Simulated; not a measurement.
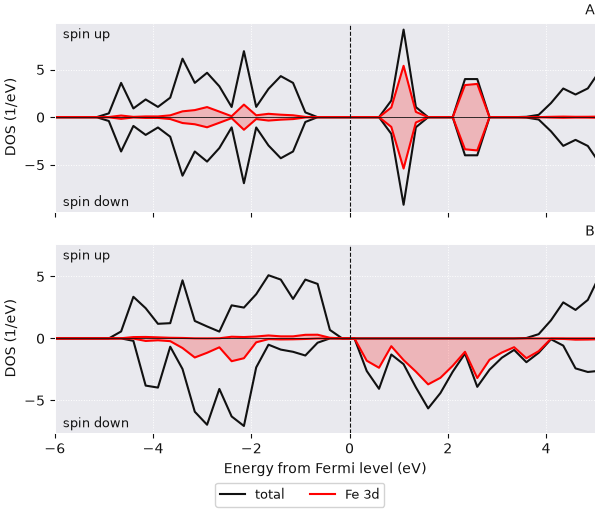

Spin-resolved densities of states of CsFeS₂, space group Immm, 8 atoms in the cell, in two magnetic states on the same cell (spin down negative; each from its own Fermi level). Computed with an electronic-structure code: DFT with r2SCAN, PAW plane waves, Ueff = 5.57 eV on Fe d, spin-polarised, 4×4×4 k mesh, 500 eV cutoff, Methfessel-Paxton smearing of 0.023 eV.

> Which panel is which state: antiferromagnetic and ferromagnetic?

A is antiferromagnetic (net moment 0.0 μB, local moments 8.2 μB in all, gap 1.68 eV); B is ferromagnetic (net moment 10.0 μB, local moments 10.0 μB in all, gap 0.51 eV). Unequal spin channels mark a net moment; equal ones mean that moments cancel or are absent.

> Which of these states is lowest in energy?

The antiferromagnetic one; the ferromagnetic state lies 101 meV an atom higher. Other orders weren't compared here.

Of two timed runs behind this (inputs of 8 atoms), the shorter needed 2.2 min of wall time and the longer 5.2 min, on one thread (processor not recorded). The program was a development build.
